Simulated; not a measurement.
# AlTlF4: a trial structure relaxed, part 2 of 4

Where does AlTlF4 go from the start given, structure reported for this formula (P4/mmm, No. 123)?

DFT PBE, scalar-relativistic, plane waves, PAW.

### 3 A loose first relaxation

Input file input.yaml:

```yaml
crystal:
  lattice:
    - [3.6492, 0.0, 0.0]
    - [0.0, 3.6492, 0.0]
    - [0.0, 0.0, 6.4137]
  atoms:
    - { symbol: Al, position: [0.0, 0.0, 0.0] }
    - { symbol: Tl, position: [0.5, 0.5, 0.5] }
    - { symbol: F, position: [0.5, 0.0, 0.0] }
    - { symbol: F, position: [0.0, 0.5, 0.0] }
    - { symbol: F, position: [0.0, 0.0, 0.2737] }
    - { symbol: F, position: [0.0, 0.0, 0.7263] }
basis:
  ecutwfc: 420
kpoints:
  mp_grid: { grid: [6, 6, 4] }
hamiltonian:
  xc: pbe
scf:
  occupations: { method: gaussian, width: 0.1 }
  lower_state_search: "off"
output:
  forces: true
  stress: true
  eigenvalues: true
relax:
  adjacent_minimum: "off"
  f_tol: 0.04
  max_steps: 70
  cell: { stress_tol: 0.4 }
```

The run is started by

```sh
$ dft run input.yaml --threads 1 --pin off --max-ram 2560MiB --backend cpu --events-out ev --progress --plain --runs-dir out
```

Standard output:

```text
Warning: RAYON_NUM_THREADS=1 ignored (pool sized by the plan → 1); use --threads N
Engine: dft, aarch64-unknown-linux-gnu
Pseudopotentials: kind: paw
Pseudopotential: Al, paw, valence charge 3, recommended cutoff 420 eV (normal), Al.paw
Pseudopotential: Tl, paw, valence charge 13, recommended cutoff 420 eV (normal), Tl.paw
Pseudopotential: F, paw, valence charge 7, recommended cutoff 420 eV (normal), F.paw
Functional definition: PBE
  parameter kappa = 0.804
  parameter beta = 0.06672455060314922
  exchange = pbe_x(kappa = kappa, mu = beta*pi^2/3)
  correlation = pbe_c(beta = beta)
Crystal: 6 atoms, lattice volume = 85.409 Å³
Basis set: ecut = 420 eV, 1677 PW (Γ), exchange–correlation on 50×50×90 points (8 copies of the dense FFT grid, shifted against one another)
Bands: 28, of which v1, the nominal top of the filled ones, is band 22 counted from 1 (21 counted from 0)
Symmetry: 16 space group operations
Space group: P4/mmm (ITA 123), of the structure as read, at distance tolerance 4.4e-5 Å
k-points: 30 of 144
Non-local potential: Al, projectors of the file, l = 0: 2, l = 1: 2, l = 2: 1
Non-local potential: Tl, projectors of the file, l = 0: 2, l = 1: 2, l = 2: 2, l = 3: 1
Non-local potential: F, projectors of the file, l = 0: 2, l = 1: 2, l = 2: 1
PAW form: soft (Blöchl's): semilocal exchange-correlation on the pseudo side does not see the compensation charge
PAW one-centre angular grid: Al, 110 points (default); XC on 64 Gauss nodes
PAW one-centre angular grid: Tl, 590 points (default); XC on 64 Gauss nodes
PAW one-centre angular grid: F, 110 points (default); XC on 64 Gauss nodes
Initial density: superposition of atomic densities (neutral atoms: chi_scale 0, normalization atom), corrected by the library's trained network
Initial wavefunctions: pseudopotential atomic-orbital guess
Functional: x = pbe(κ = 0.804, μ = 0.2195149727645171), c = pbe(β = 0.06672455060314922)
SCF iter   1: F=—  HF=-15221.814405 eV  |F-HF|=—  |Δ(HF+E_count)|=         —  Δρ=7.15e-4  dr2=1.95e-4  ethr=1.77e-3  ⟨swp⟩=6.5  Hψ=3856  notcnv=0
preconditioner: auto → Resta (q_TF=auto, 2.443 Å⁻¹)  ε∞=3.5  [insulator: Δε(μ)=4.228 eV  Ē_g=17.009 eV  σ=0.100 eV  W_gap=1.00  n_scr=20 (ndim 8)  ℏωp=26.7 eV  f_vac=0.052  D(μ)=0.00/eV (n_scr^D=0)  ε∞_Penn≈3.5]
SCF iter   2: F=—  HF=-15221.815638 eV  |F-HF|=—  |Δ(HF+E_count)|=   1.23e-3  Δρ=3.94e-4  dr2=6.51e-5  ethr=4.42e-7  ⟨swp⟩=2.5  Hψ=1748  notcnv=0  defer=1
SCF iter   3: F=—  HF=-15221.814225 eV  |F-HF|=—  |Δ(HF+E_count)|=   1.41e-3  Δρ=2.17e-4  dr2=2.31e-5  ethr=1.48e-7  ⟨swp⟩=2.0  Hψ=1449  notcnv=0  defer=1
SCF iter   4: F=—  HF=-15221.814225 eV  |F-HF|=—  |Δ(HF+E_count)|=   5.13e-8  Δρ=4.89e-5  dr2=1.69e-6  ethr=5.24e-8  ⟨swp⟩=2.0  Hψ=1389  notcnv=0  defer=1
SCF iter   5: F=—  HF=-15221.814226 eV  |F-HF|=—  |Δ(HF+E_count)|=   9.59e-7  Δρ=1.95e-5  dr2=2.81e-7  ethr=3.85e-9  ⟨swp⟩=2.0  Hψ=1158  notcnv=0  defer=1
SCF iter   6: F=—  HF=-15221.814226 eV  |F-HF|=—  |Δ(HF+E_count)|=   1.48e-7  Δρ=1.61e-5  dr2=1.27e-7  ethr=2.27e-10  ⟨swp⟩=8.0  Hψ=3596  notcnv=0
SCF iter   7: F=-15221.814226 eV  HF=-15221.814226 eV  |F-HF|=1.32e-9  |Δ(HF+E_count)|=   4.64e-9  Δρ=2.25e-6  dr2=3.21e-9  ethr=2.27e-10  ⟨swp⟩=4.3  Hψ=2832  notcnv=0
SCF 1 converged in 7 iterations: F = -15221.814226 eV  dr2 = 3.21e-9
relax step   1: F+E_penalty+E_count = -15221.81422595 eV  Δ(F+E_penalty+E_count) = +0.000e0 eV  max|allowed force component| = 7.092e-1 eV/Å  Δτ_max = 0.0000 Å  P = +4.203 GPa  Ω = 85.409 Å³  (7 SCF iters, dr2 threshold 1.00e-7 eV, accepted)
Crystal: 6 atoms, lattice volume = 87.408 Å³
Basis set: ecut = 420 eV, 1749 PW (Γ), exchange–correlation on 50×50×90 points (8 copies of the dense FFT grid, shifted against one another)
Initial density: handed on by an earlier stage of this run
Initial wavefunctions: those handed on with the density
iter 1 solved again at ethr=9.08e-6 eV; its pass at ethr=3.10e-3 eV (dr2=4.00e-3 eV) is discarded
SCF iter   1: F=—  HF=-15221.845307 eV  |F-HF|=—  |Δ(HF+E_count)|=         —  Δρ=1.66e-3  dr2=3.93e-3  ethr=9.08e-6  ⟨swp⟩=1.9  Hψ=4048  notcnv=0
preconditioner: auto → Resta (q_TF=auto, 2.433 Å⁻¹)  ε∞=3.4  [insulator: Δε(μ)=4.253 eV  Ē_g=16.847 eV  σ=0.100 eV  W_gap=1.00  n_scr=20 (ndim 8)  ℏωp=26.3 eV  f_vac=0.062  D(μ)=0.00/eV (n_scr^D=0)  ε∞_Penn≈3.4]
SCF iter   2: F=—  HF=-15221.844018 eV  |F-HF|=—  |Δ(HF+E_count)|=   1.29e-3  Δρ=8.60e-4  dr2=1.53e-3  ethr=8.94e-6  ⟨swp⟩=1.1  Hψ=843  notcnv=0
SCF iter   3: F=—  HF=-15221.843326 eV  |F-HF|=—  |Δ(HF+E_count)|=   6.92e-4  Δρ=3.16e-4  dr2=1.09e-4  ethr=3.47e-6  ⟨swp⟩=2.2  Hψ=1319  notcnv=0
SCF iter   4: F=—  HF=-15221.841734 eV  |F-HF|=—  |Δ(HF+E_count)|=   1.59e-3  Δρ=1.91e-4  dr2=2.02e-5  ethr=2.47e-7  ⟨swp⟩=2.0  Hψ=1500  notcnv=0
SCF iter   5: F=—  HF=-15221.841730 eV  |F-HF|=—  |Δ(HF+E_count)|=   3.28e-6  Δρ=4.14e-5  dr2=1.44e-6  ethr=4.60e-8  ⟨swp⟩=2.0  Hψ=1407  notcnv=0
SCF iter   6: F=-15221.841731 eV  HF=-15221.841731 eV  |F-HF|=2.75e-8  |Δ(HF+E_count)|=   6.09e-7  Δρ=1.17e-5  dr2=1.01e-7  ethr=1.36e-9  ⟨swp⟩=6.0  Hψ=3437  notcnv=0
SCF 2 converged in 6 iterations: F = -15221.841731 eV  dr2 = 1.01e-7
relax step   2: F+E_penalty+E_count = -15221.84173112 eV  Δ(F+E_penalty+E_count) = -2.751e-2 eV  max|allowed force component| = 4.888e-1 eV/Å  Δτ_max = 0.0055 Å  P = +2.062 GPa  Ω = 87.408 Å³  energy of the carried Pulay correction = -6.948e-3 eV  (6 SCF iters, dr2 threshold 6.00e-7 eV, accepted)
Crystal: 6 atoms, lattice volume = 88.153 Å³
iter 1 solved again at ethr=9.39e-6 eV; its pass at ethr=3.10e-3 eV (dr2=4.13e-3 eV) is discarded
SCF iter   1: F=—  HF=-15221.858974 eV  |F-HF|=—  |Δ(HF+E_count)|=         —  Δρ=4.32e-3  dr2=4.03e-3  ethr=9.39e-6  ⟨swp⟩=1.0  Hψ=4267  notcnv=0
preconditioner: auto → Resta (q_TF=auto, 2.430 Å⁻¹)  ε∞=3.5  [insulator: Δε(μ)=4.283 eV  Ē_g=16.708 eV  σ=0.100 eV  W_gap=1.00  n_scr=20 (ndim 8)  ℏωp=26.2 eV  f_vac=0.058  D(μ)=0.00/eV (n_scr^D=0)  ε∞_Penn≈3.5]
SCF iter   2: F=—  HF=-15221.858422 eV  |F-HF|=—  |Δ(HF+E_count)|=   5.51e-4  Δρ=2.04e-3  dr2=8.90e-4  ethr=9.16e-6  ⟨swp⟩=2.0  Hψ=1155  notcnv=0
SCF iter   3: F=—  HF=-15221.858411 eV  |F-HF|=—  |Δ(HF+E_count)|=   1.08e-5  Δρ=7.13e-4  dr2=2.07e-4  ethr=2.02e-6  ⟨swp⟩=2.2  Hψ=1200  notcnv=0
SCF iter   4: F=—  HF=-15221.856838 eV  |F-HF|=—  |Δ(HF+E_count)|=   1.57e-3  Δρ=1.19e-4  dr2=1.61e-5  ethr=4.71e-7  ⟨swp⟩=2.0  Hψ=1320  notcnv=0
SCF iter   5: F=—  HF=-15221.856839 eV  |F-HF|=—  |Δ(HF+E_count)|=   5.16e-7  Δρ=1.00e-4  dr2=6.37e-6  ethr=3.65e-8  ⟨swp⟩=2.0  Hψ=1489  notcnv=0
SCF iter   6: F=-15221.856838 eV  HF=-15221.856838 eV  |F-HF|=1.73e-7  |Δ(HF+E_count)|=   6.96e-7  Δρ=1.44e-5  dr2=1.65e-7  ethr=1.36e-9  ⟨swp⟩=3.8  Hψ=3757  notcnv=0
SCF 3 converged in 6 iterations: F = -15221.856838 eV  dr2 = 1.65e-7
relax step   3: F+E_penalty+E_count = -15221.85683818 eV  Δ(F+E_penalty+E_count) = -1.511e-2 eV  max|allowed force component| = 6.693e-2 eV/Å  Δτ_max = 0.0384 Å  P = +0.030 GPa  Ω = 88.153 Å³  energy of the carried Pulay correction = -9.496e-3 eV  (6 SCF iters, dr2 threshold 6.00e-7 eV, accepted)
Crystal: 6 atoms, lattice volume = 88.569 Å³
iter 1 solved again at ethr=1.14e-6 eV; its pass at ethr=3.10e-3 eV (dr2=5.02e-4 eV) is discarded
SCF iter   1: F=—  HF=-15221.858033 eV  |F-HF|=—  |Δ(HF+E_count)|=         —  Δρ=1.25e-3  dr2=4.49e-4  ethr=1.14e-6  ⟨swp⟩=2.0  Hψ=4125  notcnv=0
preconditioner: auto → Resta (q_TF=auto, 2.428 Å⁻¹)  ε∞=3.5  [insulator: Δε(μ)=4.280 eV  Ē_g=16.705 eV  σ=0.100 eV  W_gap=1.00  n_scr=20 (ndim 8)  ℏωp=26.2 eV  f_vac=0.059  D(μ)=0.00/eV (n_scr^D=0)  ε∞_Penn≈3.5]
SCF iter   2: F=—  HF=-15221.857965 eV  |F-HF|=—  |Δ(HF+E_count)|=   6.75e-5  Δρ=6.33e-4  dr2=1.25e-4  ethr=1.02e-6  ⟨swp⟩=2.6  Hψ=1323  notcnv=0
SCF iter   3: F=—  HF=-15221.856402 eV  |F-HF|=—  |Δ(HF+E_count)|=   1.56e-3  Δρ=1.96e-4  dr2=2.69e-5  ethr=2.85e-7  ⟨swp⟩=2.4  Hψ=1466  notcnv=0
SCF iter   4: F=—  HF=-15221.856393 eV  |F-HF|=—  |Δ(HF+E_count)|=   8.16e-6  Δρ=5.10e-5  dr2=2.51e-6  ethr=6.11e-8  ⟨swp⟩=2.0  Hψ=1144  notcnv=0
SCF iter   5: F=—  HF=-15221.856393 eV  |F-HF|=—  |Δ(HF+E_count)|=   4.98e-7  Δρ=3.22e-5  dr2=5.02e-7  ethr=5.71e-9  ⟨swp⟩=2.0  Hψ=1169  notcnv=0
SCF iter   6: F=-15221.856393 eV  HF=-15221.856393 eV  |F-HF|=2.10e-9  |Δ(HF+E_count)|=   8.10e-8  Δρ=6.73e-6  dr2=3.50e-8  ethr=6.36e-10  ⟨swp⟩=5.3  Hψ=3216  notcnv=0
SCF 4 converged in 6 iterations: F = -15221.856393 eV  dr2 = 3.50e-8
relax step   4: F+E_penalty+E_count = -15221.85639285 eV  Δ(F+E_penalty+E_count) = +4.453e-4 eV  max|allowed force component| = 6.243e-3 eV/Å  Δτ_max = 0.0115 Å  P = -0.054 GPa  Ω = 88.569 Å³  energy of the carried Pulay correction = -1.091e-2 eV  (6 SCF iters, dr2 threshold 2.80e-7 eV, accepted)
Initial wavefunctions: pseudopotential atomic-orbital guess (no wavefunctions were taken with the density)
iter 1 solved again at ethr=1.82e-7 eV; its pass at ethr=3.10e-3 eV (dr2=8.01e-5 eV) is discarded
SCF iter   1: F=—  HF=-15221.871518 eV  |F-HF|=—  |Δ(HF+E_count)|=         —  Δρ=4.32e-4  dr2=2.47e-5  ethr=1.82e-7  ⟨swp⟩=3.0  Hψ=5718  notcnv=0
preconditioner: auto → Resta (q_TF=auto, 2.428 Å⁻¹)  ε∞=3.5  [insulator: Δε(μ)=4.272 eV  Ē_g=16.700 eV  σ=0.100 eV  W_gap=1.00  n_scr=20 (ndim 8)  ℏωp=26.2 eV  f_vac=0.059  D(μ)=0.00/eV (n_scr^D=0)  ε∞_Penn≈3.5]
SCF iter   2: F=—  HF=-15221.870092 eV  |F-HF|=—  |Δ(HF+E_count)|=   1.43e-3  Δρ=1.82e-4  dr2=6.24e-6  ethr=5.60e-8  ⟨swp⟩=2.0  Hψ=1496  notcnv=0
SCF iter   3: F=—  HF=-15221.870127 eV  |F-HF|=—  |Δ(HF+E_count)|=   3.53e-5  Δρ=8.59e-5  dr2=9.17e-7  ethr=1.42e-8  ⟨swp⟩=2.0  Hψ=1213  notcnv=0
SCF iter   4: F=—  HF=-15221.870131 eV  |F-HF|=—  |Δ(HF+E_count)|=   3.55e-6  Δρ=1.01e-5  dr2=4.69e-8  ethr=2.09e-9  ⟨swp⟩=2.0  Hψ=1207  notcnv=0
SCF iter   5: F=-15221.870131 eV  HF=-15221.870131 eV  |F-HF|=1.80e-9  |Δ(HF+E_count)|=   1.32e-8  Δρ=1.69e-6  dr2=1.37e-9  ethr=8.73e-12  ⟨swp⟩=3.3  Hψ=3681  notcnv=0
SCF 5 converged in 5 iterations: F = -15221.870131 eV  dr2 = 1.37e-9
relax step   5: F+E_penalty+E_count = -15221.87013069 eV  Δ(F+E_penalty+E_count) = -1.374e-2 eV  max|allowed force component| = 7.188e-3 eV/Å  Δτ_max = 0.0000 Å  P = +0.273 GPa  Ω = 88.569 Å³  stress off target by 2.84e-1 GPa  SCF on the basis re-selected at this cell (its energy is not comparable with the rows above)  (5 SCF iters)
basis re-selected at this cell: Δ(F+E_penalty+E_count) = -1.374e-2 eV, ΔP = +0.327 GPa vs the last step (what re-selecting the basis moved, of the pressure what is left beyond the Pulay correction that the steps carried, after the strain that the cell walked since its last selection, with what the two solves' SCF thresholds leave and, on support functions, any second-order correction that the steps lacked; it is no measure of the basis error at this ecutwfc). This SCF's stress stands 2.84e-1 GPa from its target on what of the cell is left free (relax.cell.stress_tol is 4.00e-1 GPa) and its largest allowed force component is 7.19e-3 eV/Å (relax.f_tol is 4.00e-2 eV/Å): within both
SCF converged after 5 iterations
Free energy (F): -15221.870131 eV
Harris-Foulkes:  -15221.870131 eV  (|F-HF|=1.80e-9)
Internal energy: -15221.870131 eV  (E = F + TS)
E sigma→0 (E₀):  -15221.870131 eV
Fermi energy:    5.295019 eV
--- Per-component energies (eV) ---
  E_band       = -186.432754
  E_kinetic    = 1186.971803
  E_local      = -3402.356845  (includes V_loc(G=0)·N_el)
  E_nonlocal   = 620.450500
  E_hartree    = 1264.112793
  E_xc         = -591.677181
  E_vxc        = -582.336719  (∫ρ·V_xc dr)
  E_paw        = -11431.743756  (= ΣΔE_a)
  E_vpaw       = -537.394429  (= ΣTr[D̂ρ^β])
  E_aug_tail   = 0.008439  (compensation charges beyond the density's cutoff)
  E_ewald      = -2867.635885
  E_smearing   = -0.000000  (= −TS)
  E_closure    = 0.000000  (closes the sum)
  Σ components = -15221.870131   (vs F -15221.870131, Δ=0.00e0)
--- Forces (eV/Å), atoms counted from 1 ---
  atom   1  Al     0.00000000     0.00000000     0.00000000
  atom   2  Tl     0.00000000     0.00000000     0.00000000
  atom   3  F      0.00000000     0.00000000     0.00000000
  atom   4  F      0.00000000    -0.00000000     0.00000000
  atom   5  F      0.00000000     0.00000000     0.00718788
  atom   6  F      0.00000000     0.00000000    -0.00718788
  max |Σ_I F_I| component: 3.19e-29 eV/Å
--- Stress (GPa, compression-positive) ---
        0.267494       0.000000       0.000000
        0.000000       0.267494       0.000000
        0.000000       0.000000       0.283705
  P = ⅓ Tr σ = 0.2729 GPa (2.729 kbar)
--- Band table (eV; the first three rows and the last of 30) ---
  k-point 0: bands = ["-19.2169", "-18.1600", "-17.5118", "-17.4529", "-5.4876", "-5.3649", "-5.2205", "-5.2205", "-5.1563", "-2.1914", "-2.1914", "-1.3096", "-0.7176", "1.0201", "1.1001", "1.1642", "1.1642", "1.3908", "1.4503", "1.4503", "1.5605", "1.5605", "8.6153", "11.1390", "12.8531", "12.8531", "14.7270", "15.6516"]
  k-point 1: bands = ["-19.2138", "-18.1600", "-17.5657", "-17.4022", "-5.4879", "-5.3672", "-5.2215", "-5.2215", "-5.1563", "-2.1848", "-2.1848", "-1.2917", "-0.6139", "0.5591", "1.0211", "1.1646", "1.1646", "1.3039", "1.3039", "1.7043", "1.7043", "1.8994", "8.0873", "11.7976", "12.8459", "12.8459", "15.0671", "15.7721"]
  k-point 2: bands = ["-19.2108", "-18.1599", "-17.5975", "-17.3736", "-5.4881", "-5.3696", "-5.2224", "-5.2224", "-5.1563", "-2.1778", "-2.1778", "-1.2784", "-0.4294", "0.1705", "1.0222", "1.1651", "1.1651", "1.2247", "1.2247", "1.7810", "1.7810", "2.1877", "7.6711", "12.3700", "12.8388", "12.8388", "15.6763", "15.9216"]
  k-point 29: bands = ["-18.5319", "-18.5319", "-17.5456", "-17.5425", "-5.3494", "-5.3205", "-5.3205", "-5.1980", "-5.0870", "-3.8559", "-0.9096", "-0.4095", "-0.4095", "-0.3297", "0.0056", "1.0318", "1.2666", "1.2666", "1.8675", "1.8675", "1.9382", "2.1731", "8.6053", "8.6053", "10.1034", "14.9847", "14.9847", "15.3983"]
--- Relaxed structure (4 steps of the walk, 4 accepted, 1 SCFs on fresh bases) ---
  F+E_penalty+E_count = -15221.87013069 eV   max|allowed force component| = 7.188e-3 eV/Å   (the final SCF, on the basis selected at the relaxed cell)
  cell:  # Å, volume = 88.5686 Å³
    - [3.6998846923233986, -8.378432923345198e-34, 0.0]
    - [-8.378432923345198e-34, 3.6998846923233986, 0.0]
    - [0.0, 0.0, 6.469983530745561]
  atoms:
    - { symbol: Al, position: [5.1539815886102704e-36, -1.0136163790933534e-36, 0.0] }
    - { symbol: Tl, position: [0.5, 0.5, 0.49999999999999994] }
    - { symbol: F, position: [0.5, -1.0136163790933442e-36, 0.0] }
    - { symbol: F, position: [1.0307963177220685e-36, 0.5, 0.0] }
    - { symbol: F, position: [-2.2677518989885193e-36, -1.5290145379543805e-36, 0.2770336021352653] }
    - { symbol: F, position: [-1.0101803913676131e-35, -1.425934906182175e-36, 0.7229663978647344] }
```

It took 25 s on 1 thread of Arm Neoverse V1, shared host; peak memory 0.37 GiB.

Relaxation path:

```
step  E - E(step 1) (eV/cell)  largest force component (eV/Å)  pressure (GPa)  volume (Å³)
   1                   0.0000                          0.7092            4.20        85.41
   2                  -0.0275                          0.4888            2.06        87.41
   3                  -0.0426                          0.0669            0.03        88.15
   4                  -0.0422                          0.0062           -0.05        88.57
   5                  -0.0559                          0.0072            0.27        88.57
```

Step 1 is the start. Step 5 repeats the geometry before it on a plane-wave basis chosen anew for that cell, so its energy need not be comparable with the rows above.

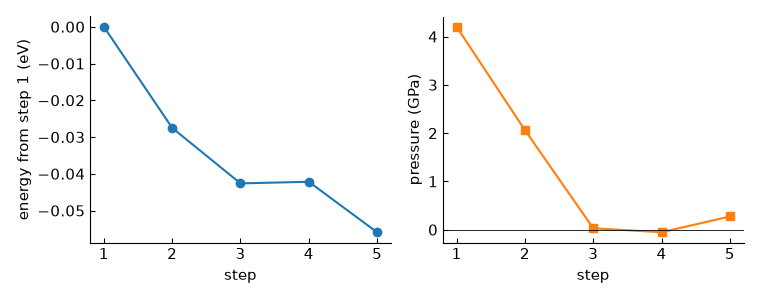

Energy and pressure along the relaxation.

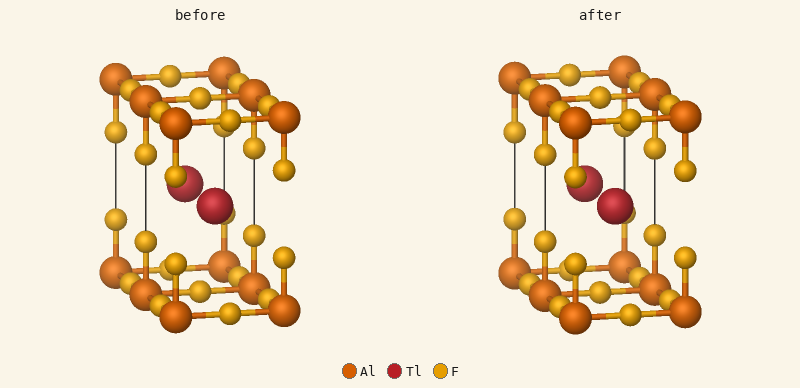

Before and after, at one scale. The change is too small to see at this scale.

|  | before | after | change |
| --- | --- | --- | --- |
| a (Å) | 3.649 | 3.700 | +1.4 % |
| b (Å) | 3.649 | 3.700 | +1.4 % |
| c (Å) | 6.414 | 6.470 | +0.9 % |
| volume (Å³/atom) | 14.23 | 14.76 | +3.7 % |
| shortest distance (Å) | 1.755 | 1.792 | +2.1 % |
| space group (0.01 Å) | P4/mmm | P4/mmm | same |

The run keeps the 16 symmetry operations of the start, so it could not have lowered the symmetry.

[end of part 2 of 4]
